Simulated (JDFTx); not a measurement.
Geometry relaxation, with input and output: MoSi$_{2}$ (part 1 of 2)

The run: geometry relaxation of MoSi$_{2}$ (I4/mmm, 3 atoms in the cell). Method and program: Kohn-Sham DFT of a periodic cell, TPSS, SG15-PBE-1.2, no spin polarisation (JDFTx 1.7.0 (patched build)).

The structure derives from an entry of the Crystallography Open Database.

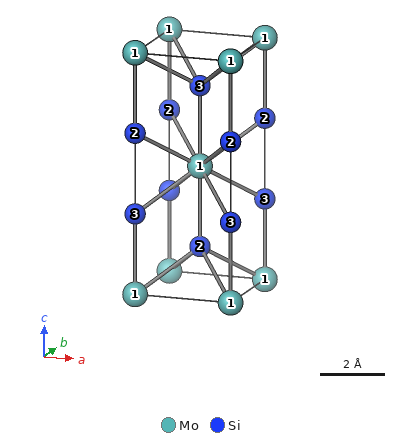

The structure as given in the input (ball-and-stick view of the cell 2 times as large as that of the calculation, set on its symmetry axes, seen slightly off an axis; atoms are numbered from 1 in the order of the input). An atom can appear more than once, as a periodic image.

Input
```
lattice \
   -1.6000000000     1.6000000000     1.6000000000 \
    1.6000000000    -1.6000000000     1.6000000000 \
    3.9305000000     3.9305000000    -3.9305000000
latt-scale 1.889726124626 1.889726124626 1.889726124626
coords-type Lattice
ion Mo     0.0000000000     0.0000000000     0.0000000000 1
ion Si     0.6670000000     0.6670000000     0.0000000000 1
ion Si     0.3330000000     0.3330000000     0.0000000000 1

ion-species pseudo/Mo.upf
ion-species pseudo/Si.upf
elec-cutoff 40 320
elec-ex-corr mgga-TPSS
kpoint-folding 3 3 3
elec-smearing Fermi 0.0018374661
elec-n-bands 17
electronic-SCF nIterations 100 energyDiffThreshold 1e-09
electronic-minimize nIterations 30 energyDiffThreshold 1e-7
forces-output-coords Cartesian
lattice-minimize nIterations 40 energyDiffThreshold 1e-6

dump-name run.$VAR
dump End Ecomponents EigStats BandEigs Kpoints Forces Stress ElecDensity KEdensity
```

Launched with:
```bash
jdftx -c 1 -i Si2Mo.in -o Si2Mo.out
```

What the program printed
```
*************** JDFTx 1.7.0 (patched build) ***************

Input parsed successfully to the following command list (including defaults):
[... the input with its defaults ...]

---------- Setting up symmetries ----------

Non-trivial transmission matrix:
[   1   0   0  ]
[   0   1   0  ]
[   1   1   1  ]
with reduced lattice vectors:
[      0.000000      6.047124      3.023562  ]
[      6.047124      0.000000      3.023562  ]
[      0.000000      0.000000     -7.427569  ]

Found 16 point-group symmetries of the bravais lattice
Found 16 space-group symmetries with basis
Applied RMS atom displacement 0 bohrs to make symmetries exact.

---------- Initializing the Grid ----------
R =
[     -3.02356      3.02356      3.02356  ]
[      3.02356     -3.02356      3.02356  ]
[      7.42757      7.42757     -7.42757  ]
unit cell volume = 271.609
G =
[ -1.21865e-17    1.03904   0.422964  ]
[    1.03904 -1.21865e-17   0.422964  ]
[    1.03904    1.03904 4.71387e-18  ]
Minimum fftbox size, Smin = [  72  72  72  ]
Chosen fftbox size, S = [  72  72  72  ]

---------- Initializing tighter grid for wavefunction operations ----------
R =
[     -3.02356      3.02356      3.02356  ]
[      3.02356     -3.02356      3.02356  ]
[      7.42757      7.42757     -7.42757  ]
unit cell volume = 271.609
G =
[ -1.21865e-17    1.03904   0.422964  ]
[    1.03904 -1.21865e-17   0.422964  ]
[    1.03904    1.03904 4.71387e-18  ]
Minimum fftbox size, Smin = [  52  52  52  ]
Chosen fftbox size, S = [  54  54  54  ]

---------- Exchange Correlation functional ----------
Initalized TPSS mGGA exchange.
Initalized TPSS mGGA correlation.

---------- Setting up pseudopotentials ----------
Width of ionic core gaussian charges (only for fluid interactions / plotting) set to 0

Reading pseudopotential file 'pseudo/Mo.upf':
  'Mo' pseudopotential, 'PBE' functional
  Generated using ONCVPSP code by D. R. Hamann
  14 valence electrons, 0 orbitals, 6 projectors, 602 radial grid points, with lMax = 2
  Core radius for overlap checks: 2.33 bohrs.

Reading pseudopotential file 'pseudo/Si.upf':
  'Si' pseudopotential, 'PBE' functional
  Generated using ONCVPSP code by D. R. Hamann
  4 valence electrons, 0 orbitals, 4 projectors, 602 radial grid points, with lMax = 1
  Core radius for overlap checks: 2.98 bohrs.

Initialized 2 species with 3 total atoms.

Folded 1 k-points by 3x3x3 to 27 k-points.

---------- Setting up k-points, bands, fillings ----------
Reduced to 6 k-points under symmetry.
Computing the number of bands and number of electrons
Calculating initial fillings.
nElectrons:  22.000000   nBands: 17   nStates: 6

----- Setting up reduced wavefunction bases (one per k-point) -----
average nbasis = 3289.148 , ideal nbasis = 3281.923

---------- Setting up ewald sum ----------
Optimum gaussian width for ewald sums = 2.200300 bohr.
Real space sum over 1573 unit cells with max indices [  5  5  6  ]
Reciprocal space sum over 3375 terms with max indices [  7  7  7  ]

---------- Allocating electronic variables ----------
Initializing wave functions:  (No orbitals for LCAO)  bandwidth-limited random numbers

--------- Lattice Minimization ---------

Setting the auxilliary hamiltonian equal to the subspace hamiltonian.

-------- Electronic minimization -----------
Will mix electronic and kinetic density at each iteration.
	FillingsUpdate:  mu: +1.107008720  nElectrons: 22.000000
	FillingsUpdate:  mu: +0.182090307  nElectrons: 22.000000
SCF: Cycle:  0   F: -62.458445982881436   dF: -1.116e+01   |Residual|: 7.919e+00   |deigs|: 1.790e+00
	FillingsUpdate:  mu: +0.410387597  nElectrons: 22.000000
SCF: Cycle:  1   F: -62.838762751856287   dF: -3.803e-01   |Residual|: 7.708e+00   |deigs|: 8.788e-01
	FillingsUpdate:  mu: +0.742010942  nElectrons: 22.000000
SCF: Cycle:  2   F: -70.768374325658272   dF: -7.930e+00   |Residual|: 5.742e+00   |deigs|: 1.217e+00
	FillingsUpdate:  mu: +0.678775176  nElectrons: 22.000000
SCF: Cycle:  3   F: -75.298901734404652   dF: -4.531e+00   |Residual|: 2.728e+00   |deigs|: 3.494e-01
	FillingsUpdate:  mu: +0.627704580  nElectrons: 22.000000
SCF: Cycle:  4   F: -76.387181639536195   dF: -1.088e+00   |Residual|: 1.275e+00   |deigs|: 1.127e-01
	FillingsUpdate:  mu: +0.659480374  nElectrons: 22.000000
SCF: Cycle:  5   F: -74.750020939250405   dF: +1.637e+00   |Residual|: 2.711e+00   |deigs|: 1.629e-01
	FillingsUpdate:  mu: +0.612366540  nElectrons: 22.000000
SCF: Cycle:  6   F: -76.443910318755258   dF: -1.694e+00   |Residual|: 3.028e-01   |deigs|: 1.889e-01
	FillingsUpdate:  mu: +0.614144057  nElectrons: 22.000000
SCF: Cycle:  7   F: -76.441185910215950   dF: +2.724e-03   |Residual|: 2.871e-01   |deigs|: 9.260e-03
	FillingsUpdate:  mu: +0.602422785  nElectrons: 22.000000
SCF: Cycle:  8   F: -76.461532923857874   dF: -2.035e-02   |Residual|: 2.075e-01   |deigs|: 2.472e-02
	FillingsUpdate:  mu: +0.606795491  nElectrons: 22.000000
SCF: Cycle:  9   F: -76.469975327592806   dF: -8.442e-03   |Residual|: 1.056e-01   |deigs|: 6.646e-03
	FillingsUpdate:  mu: +0.607589558  nElectrons: 22.000000
SCF: Cycle: 10   F: -76.470349475595526   dF: -3.741e-04   |Residual|: 7.380e-02   |deigs|: 1.345e-03
	FillingsUpdate:  mu: +0.609874134  nElectrons: 22.000000
SCF: Cycle: 11   F: -76.471877637413925   dF: -1.528e-03   |Residual|: 1.048e-02   |deigs|: 3.946e-03
	FillingsUpdate:  mu: +0.610041645  nElectrons: 22.000000
SCF: Cycle: 12   F: -76.471850548115626   dF: +2.709e-05   |Residual|: 1.218e-02   |deigs|: 3.550e-04
	FillingsUpdate:  mu: +0.609770522  nElectrons: 22.000000
SCF: Cycle: 13   F: -76.471883061165769   dF: -3.251e-05   |Residual|: 2.203e-03   |deigs|: 5.198e-04
	FillingsUpdate:  mu: +0.609687740  nElectrons: 22.000000
SCF: Cycle: 14   F: -76.471882708277064   dF: +3.529e-07   |Residual|: 2.243e-03   |deigs|: 1.926e-04
	FillingsUpdate:  mu: +0.609739112  nElectrons: 22.000000
SCF: Cycle: 15   F: -76.471883705604043   dF: -9.973e-07   |Residual|: 4.271e-04   |deigs|: 8.872e-05
	FillingsUpdate:  mu: +0.609730277  nElectrons: 22.000000
SCF: Cycle: 16   F: -76.471883664088978   dF: +4.152e-08   |Residual|: 5.893e-04   |deigs|: 1.541e-05
	FillingsUpdate:  mu: +0.609740788  nElectrons: 22.000000
SCF: Cycle: 17   F: -76.471883729189827   dF: -6.510e-08   |Residual|: 1.658e-04   |deigs|: 2.281e-05
	FillingsUpdate:  mu: +0.609743878  nElectrons: 22.000000
SCF: Cycle: 18   F: -76.471883731194197   dF: -2.004e-09   |Residual|: 4.274e-05   |deigs|: 6.787e-06
	FillingsUpdate:  mu: +0.609743207  nElectrons: 22.000000
SCF: Cycle: 19   F: -76.471883731905749   dF: -7.116e-10   |Residual|: 1.032e-05   |deigs|: 1.568e-06
	FillingsUpdate:  mu: +0.609743001  nElectrons: 22.000000
SCF: Cycle: 20   F: -76.471883731997934   dF: -9.219e-11   |Residual|: 4.453e-06   |deigs|: 5.040e-07
SCF: Converged (|Delta E|<1.000000e-09 for 2 iters).

Setting wave functions to eigenvectors of Hamiltonian
# Lattice vectors:
R =
[     -3.02356      3.02356      3.02356  ]
[      3.02356     -3.02356      3.02356  ]
[      7.42757      7.42757     -7.42757  ]
unit cell volume = 271.609

# Strain tensor in Cartesian coordinates:
[            0            0            0  ]
[            0            0            0  ]
[            0            0            0  ]

# Stress tensor in Cartesian coordinates [Eh/a0^3]:
[ -9.77883e-05            0            0  ]
[            0 -9.77883e-05            0  ]
[            0            0 -0.000107983  ]

# Ionic positions in lattice coordinates:
ion Mo   0.000000000000000   0.000000000000000   0.000000000000000 1
ion Si   0.667000000000000   0.667000000000000   0.000000000000000 1
ion Si   0.333000000000000   0.333000000000000   0.000000000000000 1

# Forces in Cartesian coordinates:
force Mo   0.000000000000000  -0.000000000000000   0.000000000000000 1
force Si   0.000000000000000  -0.000000000000000  -0.002228646177147 1
force Si  -0.000000000000000  -0.000000000000000   0.002228646177148 1

# Energy components:
   Eewald =      -62.7502804583964391
       EH =       15.2626648803910321
     Eloc =      -50.3331776372859139
      Enl =        6.9326161704480311
      Exc =      -10.3827895799583434
       KE =       24.7998753496096569
-------------------------------------
     Etot =      -76.4710912751919807
       TS =        0.0007924568059603
-------------------------------------
        F =      -76.4718837319979343

LatticeMinimize: Iter:   0  F: -76.471883731997934  |grad|_K:  8.005e-03

-------- Electronic minimization -----------
Will mix electronic and kinetic density at each iteration.
	FillingsUpdate:  mu: +0.609743001  nElectrons: 22.000000
	FillingsUpdate:  mu: +0.607532439  nElectrons: 22.000000
SCF: Cycle:  0   F: -76.471718575736219   dF: +1.782e-04   |Residual|: 2.900e-02   |deigs|: 3.605e-06
	FillingsUpdate:  mu: +0.608745970  nElectrons: 22.000000
SCF: Cycle:  1   F: -76.471809696907698   dF: -9.112e-05   |Residual|: 1.553e-02   |deigs|: 2.221e-03
	FillingsUpdate:  mu: +0.608194181  nElectrons: 22.000000
SCF: Cycle:  2   F: -76.471939338042219   dF: -1.296e-04   |Residual|: 4.830e-03   |deigs|: 1.017e-03
	FillingsUpdate:  mu: +0.608282498  nElectrons: 22.000000
SCF: Cycle:  3   F: -76.471942892064249   dF: -3.554e-06   |Residual|: 1.308e-03   |deigs|: 1.742e-04
	FillingsUpdate:  mu: +0.608293727  nElectrons: 22.000000
SCF: Cycle:  4   F: -76.471943040525105   dF: -1.485e-07   |Residual|: 7.802e-04   |deigs|: 2.364e-05
	FillingsUpdate:  mu: +0.608312014  nElectrons: 22.000000
SCF: Cycle:  5   F: -76.471943117768859   dF: -7.724e-08   |Residual|: 2.944e-04   |deigs|: 3.212e-05
	FillingsUpdate:  mu: +0.608309085  nElectrons: 22.000000
SCF: Cycle:  6   F: -76.471943142536020   dF: -2.477e-08   |Residual|: 1.397e-04   |deigs|: 5.005e-06
	FillingsUpdate:  mu: +0.608305194  nElectrons: 22.000000
SCF: Cycle:  7   F: -76.471943145097285   dF: -2.561e-09   |Residual|: 4.031e-05   |deigs|: 7.647e-06
	FillingsUpdate:  mu: +0.608306049  nElectrons: 22.000000
SCF: Cycle:  8   F: -76.471943145829528   dF: -7.322e-10   |Residual|: 2.227e-05   |deigs|: 1.667e-06
	FillingsUpdate:  mu: +0.608306855  nElectrons: 22.000000
SCF: Cycle:  9   F: -76.471943146053434   dF: -2.239e-10   |Residual|: 9.396e-06   |deigs|: 1.543e-06
SCF: Converged (|Delta E|<1.000000e-09 for 2 iters).

Setting wave functions to eigenvectors of Hamiltonian
# Lattice vectors:
R =
[     -3.02548      3.02548      3.02548  ]
[      3.02548     -3.02548      3.02548  ]
[      7.43276      7.43276     -7.43276  ]
unit cell volume = 272.143

# Strain tensor in Cartesian coordinates:
[  0.000633288            0            0  ]
[            0  0.000633288            0  ]
[            0            0  0.000699309  ]

# Stress tensor in Cartesian coordinates [Eh/a0^3]:
[ -8.41192e-05            0            0  ]
[            0 -8.41192e-05            0  ]
[            0            0 -9.13869e-05  ]

# Ionic positions in lattice coordinates:
ion Mo  -0.000000000000000  -0.000000000000000  -0.000000000000000 1
ion Si   0.666849974714653   0.666849974714653  -0.000000000000000 1
ion Si   0.333150025285347   0.333150025285347   0.000000000000000 1

# Forces in Cartesian coordinates:
force Mo   0.000000000000000   0.000000000000000   0.000000000000000 1
force Si   0.000000000000000  -0.000000000000000  -0.001893493122013 1
force Si   0.000000000000000  -0.000000000000000   0.001893493122013 1

# Energy components:
   Eewald =      -62.7057497234809915
       EH =       15.2799009525404355
     Eloc =      -50.3894526672960907
      Enl =        6.9312449525020430
      Exc =      -10.3801663365641250
       KE =       24.7930706133862877
-------------------------------------
     Etot =      -76.4711522089124429
       TS =        0.0007909371409855
-------------------------------------
        F =      -76.4719431460534338

LatticeMinimize: Iter:   1  F: -76.471943146053434  |grad|_K:  6.849e-03  alpha:  1.000e+00  linmin: -4.000e-01

-------- Electronic minimization -----------
Will mix electronic and kinetic density at each iteration.
	FillingsUpdate:  mu: +0.608306855  nElectrons: 22.000000
	FillingsUpdate:  mu: +0.596717180  nElectrons: 22.000000
SCF: Cycle:  0   F: -76.467012577215129   dF: +3.920e-03   |Residual|: 1.415e-01   |deigs|: 9.078e-05
	FillingsUpdate:  mu: +0.602866196  nElectrons: 22.000000
SCF: Cycle:  1   F: -76.469529907906121   dF: -2.517e-03   |Residual|: 6.721e-02   |deigs|: 1.077e-02
	FillingsUpdate:  mu: +0.600483953  nElectrons: 22.000000
SCF: Cycle:  2   F: -76.471999019247789   dF: -2.469e-03   |Residual|: 2.622e-02   |deigs|: 4.682e-03
	FillingsUpdate:  mu: +0.601013090  nElectrons: 22.000000
SCF: Cycle:  3   F: -76.472100348982011   dF: -1.013e-04   |Residual|: 4.921e-03   |deigs|: 1.005e-03
	FillingsUpdate:  mu: +0.601036380  nElectrons: 22.000000
SCF: Cycle:  4   F: -76.472101959780161   dF: -1.611e-06   |Residual|: 3.267e-03   |deigs|: 4.830e-05
	FillingsUpdate:  mu: +0.601071228  nElectrons: 22.000000
SCF: Cycle:  5   F: -76.472103187895925   dF: -1.228e-06   |Residual|: 1.032e-03   |deigs|: 4.976e-05
	FillingsUpdate:  mu: +0.601083364  nElectrons: 22.000000
SCF: Cycle:  6   F: -76.472103253701235   dF: -6.581e-08   |Residual|: 4.566e-04   |deigs|: 3.095e-05
	FillingsUpdate:  mu: +0.601069437  nElectrons: 22.000000
SCF: Cycle:  7   F: -76.472103282086806   dF: -2.839e-08   |Residual|: 1.066e-04   |deigs|: 2.220e-05
	FillingsUpdate:  mu: +0.601073222  nElectrons: 22.000000
SCF: Cycle:  8   F: -76.472103289492480   dF: -7.406e-09   |Residual|: 1.226e-04   |deigs|: 7.433e-06
	FillingsUpdate:  mu: +0.601072422  nElectrons: 22.000000
SCF: Cycle:  9   F: -76.472103292095170   dF: -2.603e-09   |Residual|: 2.678e-05   |deigs|: 2.071e-06
	FillingsUpdate:  mu: +0.601072594  nElectrons: 22.000000
SCF: Cycle: 10   F: -76.472103292718259   dF: -6.231e-10   |Residual|: 2.530e-05   |deigs|: 1.450e-07
	FillingsUpdate:  mu: +0.601072110  nElectrons: 22.000000
SCF: Cycle: 11   F: -76.472103293097462   dF: -3.792e-10   |Residual|: 9.513e-06   |deigs|: 9.656e-07
SCF: Converged (|Delta E|<1.000000e-09 for 2 iters).
```
